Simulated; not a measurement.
**SrGa₁₅As₁₆ (cell charge −1, with a compensating background) (cell with a defect): density, localisation and related maps**

```
Sr Ga As
1.0
     5.65786    5.65786   -5.65786
    -5.65786   -5.65786   -5.65786
    -5.65786    5.65786    5.65786
Sr Ga As
1 15 16
Direct
  0.25000 0.50000 0.25000
  0.50285 0.24405 0.25000
  0.75000 0.00000 0.25000
  0.75000 0.50000 0.75000
  0.99405 0.50000 0.50285
  0.25000 0.24405 0.50285
  0.50595 0.00880 0.50595
  0.75880 0.75595 0.50595
  0.99405 0.75285 0.25000
  0.50285 0.50000 0.99405
  0.74120 0.24715 0.99715
  0.99715 0.24715 0.74120
  0.25000 0.00000 0.75000
  0.50595 0.75595 0.75880
  0.99715 0.99120 0.99715
  0.25000 0.75285 0.99405
  0.25000 0.50000 0.96211
  0.49397 0.24738 0.99738
  0.75341 0.00341 0.00603
  0.74659 0.50000 0.50262
  0.96211 0.50000 0.25000
  0.25000 0.21211 0.25000
  0.50262 0.99659 0.25000
  0.74659 0.75262 0.25000
  0.99738 0.74397 0.99738
  0.50262 0.50000 0.74659
  0.75341 0.25603 0.75341
  0.99738 0.24738 0.49397
  0.25000 0.99659 0.50262
  0.53789 0.78789 0.53789
  0.00603 0.00341 0.75341
  0.25000 0.75262 0.74659
```

Method: DFT PBEsol, scalar-relativistic, plane waves, PAW.

Core electrons are frozen (PAW), and the valence fields are smoothed inside the atomic spheres.

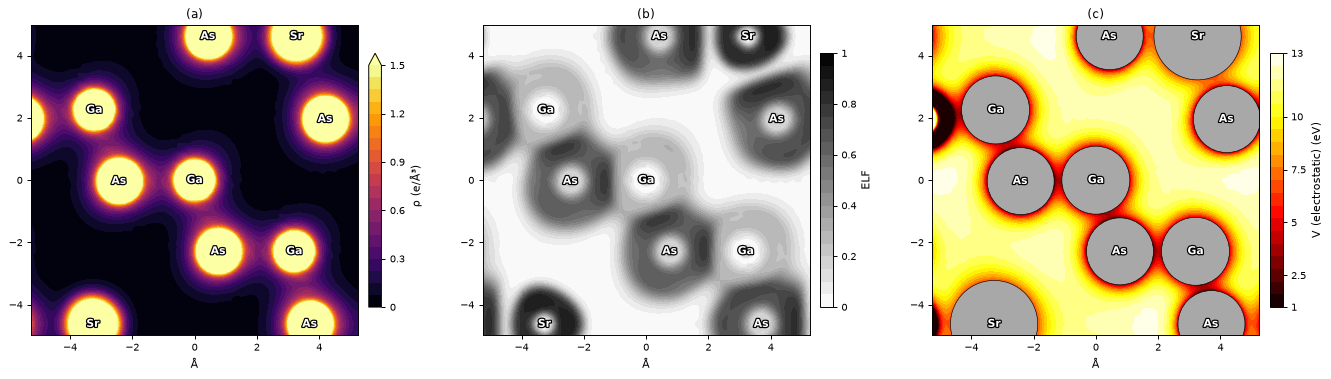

Figure 1. (a) valence electron density; (b) electron localisation function; (c) electrostatic potential energy of an electron on the (100) plane of the calculation cell. Grey discs cover the atomic cores in the potential map.

Read the bonding off the picture.

Answer. The section cuts through Sr, Ga and As sites.
Ga–As (2.39 Å): ρ is about 0.53 e/Å³ halfway; the ELF is about 0.70 at the midpoint.
Sr–As (2.82 Å): ρ is about 0.29 e/Å³ halfway; the ELF is about 0.35 at the midpoint.
The density dies away to nearly zero in the voids.
The features right at Sr lie inside the PAW spheres, where the map follows smoothed inner orbitals and isn't to be read closely.
Outside the cores the potential energy rises away from the atoms and is highest about 2.0 Å from the nearest atoms; its zero is arbitrary.

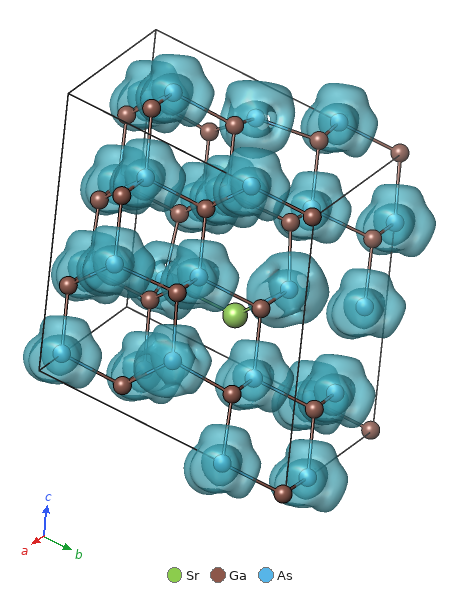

Figure 2. Isosurface of the electron localisation function at 0.6 (cyan), seen slightly off an axis. Only the valence region is drawn (cores and ρ < 0.01 e/Å³ removed). Sticks mark near contacts.

Identify the bonds, lone pairs and shells in this picture.

Answer. The surface consists of 16 regions on As in which the atom's valence shell and bonds are merged, counted in one cell of 32 atoms. Any copies at cell faces, edges or corners count once.

Does the calculation make it a metal, or give it a gap?

Answer. It is gapped, with a Kohn–Sham gap of 1.5 eV on the k-point mesh (the band edges may lie off the mesh, which would make the gap smaller).

Cost: the PBEsol relaxation behind this (32 atoms in its input) took 37 s of wall time on 8 threads of Arm Neoverse V1, with a peak memory of 2.2 GiB. The command was `dft run input.yaml --threads 8 --pin off --max-ram 16384MiB --backend cpu --events-out ev --progress --plain --runs-dir out`. The host was shared, so the time is rough. The program was a development build.
